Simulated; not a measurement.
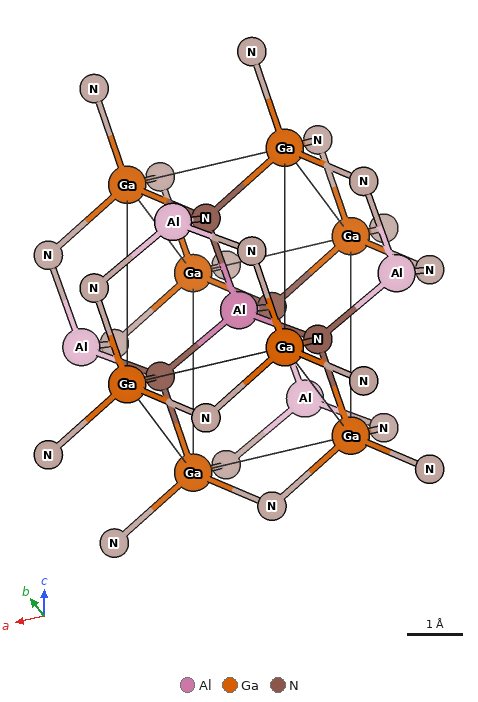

The input geometry (ball-and-stick view of the cell of the calculation, seen at an oblique angle; neighbours outside the cell are drawn fainter). Near neighbours in the crystal (not all of them lie inside the picture): Al has 4 N at 1.89 Å; Ga has 4 N at 1.95 Å; N has 2 Al at 1.89 Å and 2 Ga at 1.95 Å.

GW calculation, with input and output: AlGaN2

AlGaN2 (P-4m2, 4 atoms in the cell), computed with G0W0 on HSE06, plane waves, PAW, no spin polarisation (unnamed code).

The structure derives from a Materials Project entry. The geometry comes from this level: r2SCAN. It belongs to a series of runs on one base structure; here: starting point.

**Log**
```
Engine: dft, aarch64-unknown-linux-gnu
Pseudopotentials: kind: paw
Pseudopotential: Al, paw, valence charge 3, recommended cutoff 420 eV (normal), Al.paw
Pseudopotential: Ga, paw, valence charge 13, recommended cutoff 420 eV (normal), Ga.paw
Pseudopotential: N, paw, valence charge 5, recommended cutoff 420 eV (normal), N.paw
Functional definition: HSE06
  parameter a = 0.25
  parameter omega = 0.11/bohr
  exchange = pbe_x - a*pbe_x_sr(omega) + a*exact_x_sr(omega)
  correlation = pbe_c
davidson cushion auto → on  (no smearing: the cushion is to keep the highest requested band from converging to the state above it; pin scf.eigensolver.cushion to override)
Crystal: 4 atoms, lattice volume = 43.564 Å³
Basis set: ecut = 420 eV, 855 PW (Γ)
Bands: 17, of which v1, the nominal top of the filled ones, is band 13 counted from 1 (12 counted from 0)
Symmetry: 8 space group operations
Space group: P-4m2 (ITA 115), of the structure as read, at distance tolerance 3.5e-5 Å
k-points: 18 of 64 (time reversal used)
Non-local potential: Al, projectors of the file, l = 0: 2, l = 1: 2, l = 2: 1
Non-local potential: Ga, projectors of the file, l = 0: 2, l = 1: 2, l = 2: 3, l = 3: 1
Non-local potential: N, projectors of the file, l = 0: 2, l = 1: 2, l = 2: 1
PAW form: soft (Blöchl's): semilocal exchange-correlation on the pseudo side does not see the compensation charge
PAW frozen core: Al, regenerated for the run's functional, and the local potential with it (the file was generated under x = pbe(κ = 0.804, μ = 0.2195149727645171), c = pbe(β = 0.06672455060314922))
PAW frozen core: Ga, regenerated for the run's functional, and the local potential with it (the file was generated under x = pbe(κ = 0.804, μ = 0.2195149727645171), c = pbe(β = 0.06672455060314922))
PAW frozen core: N, regenerated for the run's functional, and the local potential with it (the file was generated under x = pbe(κ = 0.804, μ = 0.2195149727645171), c = pbe(β = 0.06672455060314922))
PAW one-centre angular grid: Al, 110 points (default); XC on 64 Gauss nodes
PAW one-centre angular grid: Ga, 590 points (default); XC on 64 Gauss nodes
PAW one-centre angular grid: N, 110 points (default); XC on 64 Gauss nodes
Initial density: superposition of atomic densities (neutral atoms: chi_scale 0, normalization atom), corrected by the library's trained network
Initial wavefunctions: pseudopotential atomic-orbital guess
Functional: x = pbe(κ = 0.804, μ = 0.2195149727645171), c = pbe(β = 0.06672455060314922), warm-up for x = pbe(κ = 0.804, μ = 0.2195149727645171) + 0.25 (exact − pbe) at short range (hse, ω = 0.20786987370883472 Å⁻¹), c = pbe(β = 0.06672455060314922); HSE06 as pw.x's `hse` composes it (authors' and Libxc's form: `xc: wpbeh`)
SCF iter   1: F=—  HF=-5092.055845 eV  |F-HF|=—  |Δ(HF+E_count)|=         —  Δρ=1.81e-3  dr2=1.14e-3  ethr=1.77e-3  ⟨swp⟩=8.1  Hψ=1535  notcnv=0
preconditioner: auto → none  [insulator: Δε(μ)=2.849 eV  Ē_g=15.698 eV  n_scr=14 (ndim 8)  ℏωp=28.7 eV  f_vac=0.000]
SCF iter   2: F=-5092.056420 eV  HF=-5092.056525 eV  |F-HF|=1.05e-4  |Δ(HF+E_count)|=   6.79e-4  Δρ=1.10e-3  dr2=2.92e-4  ethr=4.40e-6  ⟨swp⟩=5.1  Hψ=1198  notcnv=0  defer=2
SCF 1 stopped early in 2 iterations: F = -5092.056420 eV  dr2 = 2.92e-4
  greatest PAW one-centre occupation: 0.995 electrons in one spin orbital (limit 2), on the Ga atom at site 1 (counted from 0), in its partial waves of l = 2
Initial density: handed on by an earlier stage of this run
Initial wavefunctions: those handed on with the density
Functional: x = pbe(κ = 0.804, μ = 0.2195149727645171) + 0.25 (exact − pbe) at short range (hse, ω = 0.20786987370883472 Å⁻¹), c = pbe(β = 0.06672455060314922); HSE06 as pw.x's `hse` composes it (authors' and Libxc's form: `xc: wpbeh`)
Exchange kernel: α = 0.2500, screened, ω = 0.2079 Å⁻¹, Wigner–Seitz truncation, v(0) = 1008.3269 eV·Å³, q-mesh 4×4×4, nearest image of the exchange supercell L = 12.55 Å, pair-density grid 15×15×24, without the augmentation charges, whose exchange is taken in its separable form by FFT convolution over the k-point mesh (sized by the pseudopotential files, 24×24×30 at the most), smooth part of the exact exchange by density-matrix convolution
Frozen-core exchange: fock
SCF iter   1: F=—  HF=-5093.027002 eV  |F-HF|=—  |Δ(HF+E_count)|=         —  Δρ=1.35e-2  dr2=3.20e-2  ethr=1.12e-5  ⟨swp⟩=7.7  Hψ=1486  notcnv=0
preconditioner: auto → none  [insulator: Δε(μ)=4.132 eV  Ē_g=18.445 eV  n_scr=14 (ndim 8)  ℏωp=28.7 eV  f_vac=0.000]
SCF iter   2: F=—  HF=-5093.011721 eV  |F-HF|=—  |Δ(HF+E_count)|=   1.53e-2  Δρ=3.64e-3  dr2=4.29e-3  ethr=1.12e-5  ⟨swp⟩=4.1  Hψ=1149  notcnv=0
SCF iter   3: F=—  HF=-5093.021631 eV  |F-HF|=—  |Δ(HF+E_count)|=   9.91e-3  Δρ=3.33e-3  dr2=1.96e-3  ethr=1.12e-5  ⟨swp⟩=4.0  Hψ=1047  notcnv=0
SCF iter   4: F=—  HF=-5093.021193 eV  |F-HF|=—  |Δ(HF+E_count)|=   4.37e-4  Δρ=1.16e-3  dr2=3.23e-4  ethr=7.09e-6  ⟨swp⟩=2.0  Hψ=684  notcnv=0
SCF iter   5: F=—  HF=-5093.021186 eV  |F-HF|=—  |Δ(HF+E_count)|=   7.76e-6  Δρ=2.18e-4  dr2=3.20e-5  ethr=8.02e-7  ⟨swp⟩=3.2  Hψ=898  notcnv=0
SCF iter   6: F=-5093.021335 eV  HF=-5093.021345 eV  |F-HF|=1.02e-5  |Δ(HF+E_count)|=   1.59e-4  Δρ=1.62e-4  dr2=5.15e-6  ethr=8.16e-8  ⟨swp⟩=4.4  Hψ=1160  notcnv=0  defer=1
SCF 2 stopped early in 6 iterations: F = -5093.021335 eV  dr2 = 5.15e-6
  greatest PAW one-centre occupation: 0.996 electrons in one spin orbital (limit 2), on the Ga atom at site 1 (counted from 0), in its partial waves of l = 2
hybrid outer 1: dexx = +1.175e-2 eV, tail = 5.65e-5 eV
Exchange kernel: α = 0.2500, screened, ω = 0.2079 Å⁻¹, Wigner–Seitz truncation, v(0) = 1008.3269 eV·Å³, q-mesh 4×4×4, nearest image of the exchange supercell L = 12.55 Å, pair-density grid 15×15×24, without the augmentation charges, whose exchange is taken in its separable form by FFT convolution over the k-point mesh (sized by the pseudopotential files, 24×24×30 at the most), smooth part of the exact exchange by density-matrix convolution
Frozen-core exchange: fock
SCF iter   1: F=—  HF=-5093.021060 eV  |F-HF|=—  |Δ(HF+E_count)|=         —  Δρ=6.93e-5  dr2=2.48e-6  ethr=1.09e-6  ⟨swp⟩=3.1  Hψ=722  notcnv=0
preconditioner: auto → none  [insulator: Δε(μ)=4.176 eV  Ē_g=18.331 eV  n_scr=14 (ndim 8)  ℏωp=28.7 eV  f_vac=0.000]
iter 2 solved again at ethr=1.42e-10 eV; its pass at ethr=8.66e-9 eV (dr2=3.68e-8 eV) is discarded
SCF iter   2: F=—  HF=-5093.021061 eV  |F-HF|=—  |Δ(HF+E_count)|=   1.31e-6  Δρ=1.60e-5  dr2=1.20e-7  ethr=1.42e-10  ⟨swp⟩=2.9  Hψ=1897  notcnv=0  defer=2
SCF iter   3: F=—  HF=-5093.021062 eV  |F-HF|=—  |Δ(HF+E_count)|=   1.00e-6  Δρ=2.07e-5  dr2=1.07e-7  ethr=1.42e-10  ⟨swp⟩=4.5  Hψ=1264  notcnv=0  defer=3
SCF iter   4: F=-5093.021062 eV  HF=-5093.021062 eV  |F-HF|=3.24e-8  |Δ(HF+E_count)|=   5.84e-8  Δρ=4.34e-6  dr2=9.93e-9  ethr=1.42e-10  ⟨swp⟩=3.8  Hψ=988  notcnv=0
SCF 3 converged in 4 iterations: F = -5093.021062 eV  dr2 = 9.93e-9
```

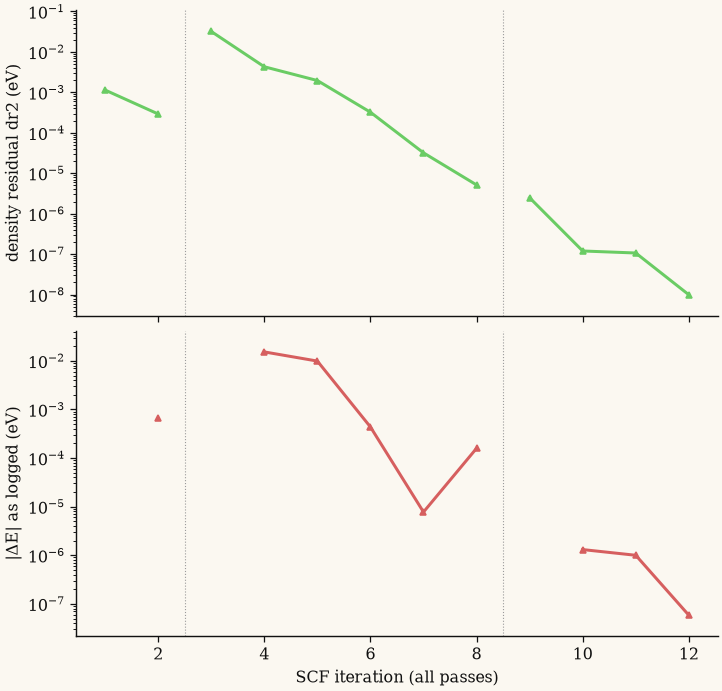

Convergence of the self-consistent field: density residual dr2 and size of the energy change against the SCF iteration. The run starts with a semilocal functional; after that each stretch between dotted lines is one SCF of the hybrid functional between two exact rebuilds of the exchange operator by the outer loop. Early passes are stopped at a loose threshold. The passes take 2, 6 and 4 iterations.

```
hybrid outer 2: dexx = +1.019e-6 eV, tail = 1.10e-7 eV, Δε = 8.18e-3 eV (about 4.66e-4 eV left of the loop's levels)
NSCF: frozen V_eff on 18 k-points
Exchange-term sweep: 0 of 18 (spin, k) points
Exchange-term sweep: 1 of 18 (spin, k) points
Exchange-term sweep: 2 of 18 (spin, k) points
Exchange-term sweep: 3 of 18 (spin, k) points
Exchange-term sweep: 4 of 18 (spin, k) points
Exchange-term sweep: 5 of 18 (spin, k) points
Exchange-term sweep: 6 of 18 (spin, k) points
Exchange-term sweep: 7 of 18 (spin, k) points
Exchange-term sweep: 8 of 18 (spin, k) points
Exchange-term sweep: 9 of 18 (spin, k) points
Exchange-term sweep: 10 of 18 (spin, k) points
Exchange-term sweep: 11 of 18 (spin, k) points
Exchange-term sweep: 12 of 18 (spin, k) points
Exchange-term sweep: 13 of 18 (spin, k) points
Exchange-term sweep: 14 of 18 (spin, k) points
Exchange-term sweep: 15 of 18 (spin, k) points
Exchange-term sweep: 16 of 18 (spin, k) points
Exchange-term sweep: 17 of 18 (spin, k) points
Exchange-term sweep: 18 of 18 (spin, k) points
G₀W₀ screening: q 1/18
G₀W₀ screening: q 2/18 (q-point 5)
G₀W₀ screening: q 3/18 (q-point 11)
G₀W₀ screening: q 4/18 (q-point 14)
G₀W₀ screening: q 5/18 (q-point 4)
G₀W₀ screening: q 6/18
G₀W₀ screening: q 7/18 (q-point 8)
G₀W₀ screening: q 8/18 (q-point 10)
G₀W₀ screening: q 9/18 (q-point 12)
G₀W₀ screening: q 10/18 (q-point 13)
G₀W₀ screening: q 11/18 (q-point 15)
G₀W₀ screening: q 12/18 (q-point 2)
G₀W₀ screening: q 13/18 (q-point 7)
G₀W₀ screening: q 14/18 (q-point 9)
G₀W₀ screening: q 15/18 (q-point 17)
G₀W₀ screening: q 16/18 (q-point 3)
G₀W₀ screening: q 17/18 (q-point 16)
G₀W₀ screening: q 18/18
G₀W₀ self-energy: k 1/7
G₀W₀ self-energy: k 2/7
G₀W₀ self-energy: k 3/7
G₀W₀ self-energy: k 4/7
G₀W₀ self-energy: k 5/7
G₀W₀ self-energy: k 6/7
G₀W₀ self-energy: k 7/7
hybrid SCF converged: 2 outer / 10 inner (+2 warm-up), last move |dexx| = 1.02e-6 eV, tail = 1.10e-7 eV
Stability not checked: this state was not tested for a lower state beside it, because the functional holds exact exchange (a hybrid, or Hartree-Fock), whose exchange loop this test does not read (fock_operator; see scf.lower_state_search)
Free energy (F): -5093.021062 eV
Frozen-core exchange: fock
Harris-Foulkes:  -5093.021062 eV  (|F-HF|=3.24e-8)
Internal energy: -5093.021062 eV  (E = F + TS)
E sigma→0 (E₀):  -5093.021062 eV
Fermi energy:    7.563227 eV
--- Per-component energies (eV) ---
  E_band       = -50.057817
  E_kinetic    = 406.922800
  E_local      = -2469.784499  (includes V_loc(G=0)·N_el)
  E_nonlocal   = 529.053667
  E_hartree    = 1122.945407
  E_xc         = -186.212463
  E_vxc        = -194.148140  (∫ρ·V_xc dr)
  E_exx        = -79.943121  (= α·E_x^exact, valence–valence)
  E_paw        = -2682.607632  (= ΣΔE_a)
  E_vpaw       = -408.105317  (= ΣTr[D̂ρ^β])
  E_aug_tail   = 0.000121  (compensation charges beyond the density's cutoff)
  E_ewald      = -1733.418446
  E_core_change = 0.023105  (= ΣΔE_core)
  E_smearing   = -0.000000  (= −TS)
  E_closure    = -0.000000  (closes the sum)
  Σ components = -5093.021062   (vs F -5093.021062, Δ=-9.09e-13)
--- Band table (eV; the first three rows and the last of 18) ---
  k-point 0: bands = ["-9.4266", "-8.4566", "-7.6258", "-7.6258", "-7.5565", "-7.4231", "-5.6982", "1.6107", "5.0394", "5.0394", "7.3651", "7.5632", "7.5632", "11.7397", "12.3009"]
  k-point 1: bands = ["-9.1981", "-8.4137", "-7.6289", "-7.6289", "-7.5490", "-7.4230", "-6.2831", "2.3500", "5.3248", "5.3248", "6.2170", "7.1549", "7.1549", "12.7603", "13.3339"]
  k-point 2: bands = ["-8.9308", "-8.2769", "-7.6320", "-7.6320", "-7.5162", "-7.4230", "-6.9884", "3.4943", "4.8298", "5.8492", "5.8492", "6.5117", "6.5117", "14.1556", "14.3841"]
  k-point 17: bands = ["-8.4387", "-8.4387", "-7.6032", "-7.4731", "-7.4365", "-5.4706", "-5.4706", "2.1180", "2.8237", "3.3510", "3.9640", "4.1666", "4.1666", "15.0996", "15.0996"]
  guard bands above this table: 2 of the run's 17 bands. The solve was not asked for them (output.publish_guard_bands: true or output.eigenvalues: true publishes all)
--- G₀W₀: contour deformation, 6 samples at zero and on the imaginary axis and 1 off it, 64 q-points, 163 empty bands' worth ---
  eigenvalues of the whole cell's RPA ε∞ on this k-mesh (on a slab, of 1 + 4πα/V) = 4.0699, 4.3290, 4.3290; static W/v taken at q = 0 is 0.233723
  bands read: the sum over 176 bands ends inside a degenerate multiplet in 2 slots, whose members it reads at an even weight; the widest, k=16: bands 176 to 177 (counted from 1) at 1/2 each
  gw.qp_kpoints: band_edges: 7 of 18 stored k-points solved, in 1 pass; an edge of the gap read off the rows below is read off those points alone
    valence top: of the k-points left out ik 7 came nearest to being solved in a further pass, in band 13 (counted from 1, as in the quasiparticle table): it holds the edge there only if its correction is more favourable than any solved in that band by at least 0.622 eV; those differ by 0.105 eV
    conduction bottom: of the k-points left out ik 16 came nearest to being solved in a further pass, in band 14 (counted from 1, as in the quasiparticle table): it holds the edge there only if its correction is more favourable than any solved in that band by at least 1.426 eV; those differ by 0.319 eV
    ik  band        ε_KS         Σx   Σc(E_QP)       V_xc       Z   E_QP_lin       E_QP  E_QP is
     0    12      7.5632   -22.8139     2.8713   -19.7328  0.8031     7.3532     7.3535  root
     0    13      7.5632   -22.8139     2.8713   -19.7328  0.8031     7.3532     7.3535  root
     0    14     11.7397   -10.2138    -3.8157   -14.4924  0.8330    12.2038    12.2026  root
     0    15     12.3009    -7.7021    -3.7811   -11.7598  0.8449    12.5780    12.5775  root
     1    12      7.1549   -22.5488     2.9188   -19.3924  0.8023     6.9168     6.9172  root
     1    13      7.1549   -22.5488     2.9188   -19.3924  0.8023     6.9168     6.9172  root
     1    14     12.7603    -8.2705    -3.9228   -12.5352  0.8397    13.1030    13.1022  root
     1    15     13.3339    -9.7263    -3.9474   -14.1317  0.8273    13.7932    13.7919  root
     3    12      6.5841   -21.8666     2.9211   -18.6840  0.8012     6.3220     6.3226  root
     3    13      7.4177   -22.6895     2.8872   -19.5871  0.8025     7.2021     7.2025  root
     3    14     13.6630    -9.2066    -4.0364   -13.6663  0.8313    14.0875    14.0864  root
     3    15     14.2232    -8.5861    -4.0977   -13.0938  0.8305    14.6344    14.6333  root
     4    12      7.1051   -22.3183     2.8783   -19.2145  0.8024     6.8793     6.8796  root
     4    13      7.1583   -22.5388     2.9119   -19.3941  0.8020     6.9251     6.9255  root
     4    14     14.0919    -9.8205    -4.1979   -14.5013  0.8273    14.5765    14.5749  root
     4    15     14.7147    -7.4227    -4.2250   -11.9948  0.8341    15.0626    15.0618  root
     8    12      6.9313   -22.4310     2.8721   -19.3263  0.8023     6.6983     6.6987  root
     8    13      7.0024   -22.3925     2.8429   -19.3056  0.8023     6.7580     6.7584  root
     8    14     14.3142    -9.4904    -4.3211   -14.2901  0.8379    14.7942    14.7927  root
     8    15     15.5988    -8.0096    -4.3493   -12.7913  0.8367    16.0325    16.0312  root
    11    12      6.5563   -21.9444     2.9716   -18.7227  0.8001     6.3057     6.3062  root
    11    13      6.8884   -22.4388     2.9369   -19.2637  0.8016     6.6497     6.6501  root
    11    14     16.2121   -10.1136    -4.7196   -15.3975  0.8106    16.7792    16.7764  root
    11    15     16.5890    -7.4323    -4.5214   -12.2981  0.8232    16.9344    16.9334  root
    15    12      5.1338   -21.1581     3.1646   -17.6802  0.7943     4.8196     4.8206  root
    15    13      5.1737   -21.0801     3.0212   -17.7437  0.7967     4.8576     4.8585  root
    15    14     12.0513    -6.9559    -3.7872   -10.9881  0.8482    12.2966    12.2962  root
    15    15     12.0513    -6.9559    -3.7872   -10.9881  0.8482    12.2966    12.2962  root
```

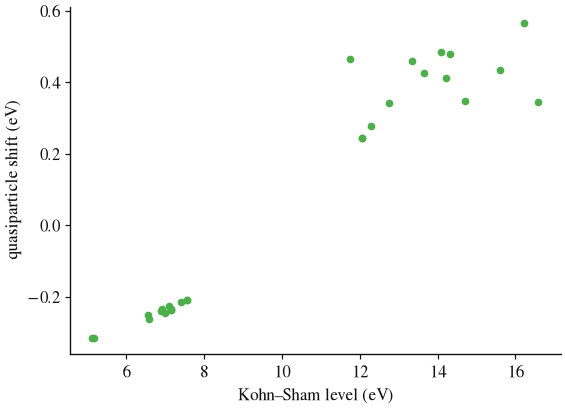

Quasiparticle corrections (linearised) against the Kohn–Sham levels, for the bands and k-points computed. On this mesh the gap goes from 4.18 to 4.85 eV.

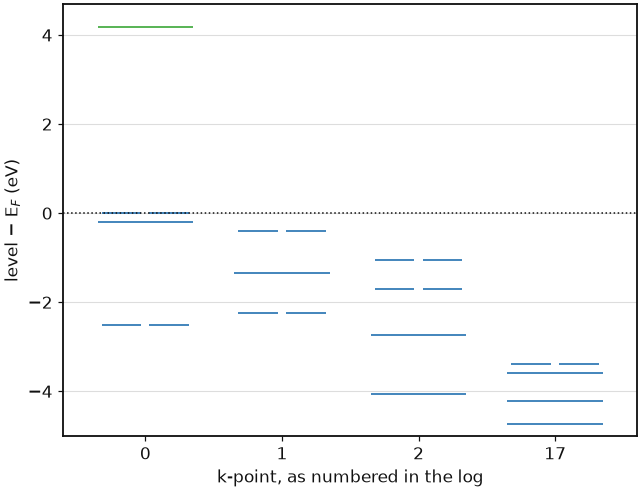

Kohn–Sham levels near the Fermi level (dotted) at the few k-points that the log prints; levels within 0.02 eV of each other stand side by side. Among these points the highest filled and lowest empty levels are 4.18 eV apart, which is the gap on the mesh.

This output came from the following input.

**Input**
```yaml
crystal:
  lattice:
    - [3.138469283, 0.0, 0.0]
    - [0.0, 3.138469283, 0.0]
    - [0.0, 0.0, 4.4227212057]
  atoms:
    - { symbol: Al, position: [0.5, 0.5, 0.5] }
    - { symbol: Ga, position: [0.0, 0.0, 0.0] }
    - { symbol: "N", position: [0.5, 0.0, 0.7390927671] }
    - { symbol: "N", position: [0.0, 0.5, 0.2609072329] }
kpoints:
  mp_grid: { grid: [4, 4, 4] }
hamiltonian:
  xc: hse06
scf:
  occupations: { method: fixed }
gw:
  n_empty_bands: 163
  ecut_chi: 140
  qp_bands: [v2, c2]
  qp_kpoints: band_edges
  screening: { model: contour_deformation }
```

Launch command:
```bash
dft run input.yaml --threads 2 --pin off --max-ram 3686MiB --backend cpu --events-out ev --progress --plain --runs-dir out
```

**Summary**

```tsv
quantity	value
outcome	converged
space group (tolerance 0.01 Å)	P-4m2 (115)
electrons treated	26
free energy	−5093.0211 eV
Fermi energy	7.563 eV
gap on the k-point mesh	4.18 eV
quasiparticle gap on the mesh	4.85 eV
hardware	2 threads of Arm Neoverse V2, 24 GiB of memory available, shared host
wall time	85 s (CPU time 2.3 min)
peak memory	0.88 GiB
```

**Remarks**

The GW levels are not extrapolated in basis or mesh.
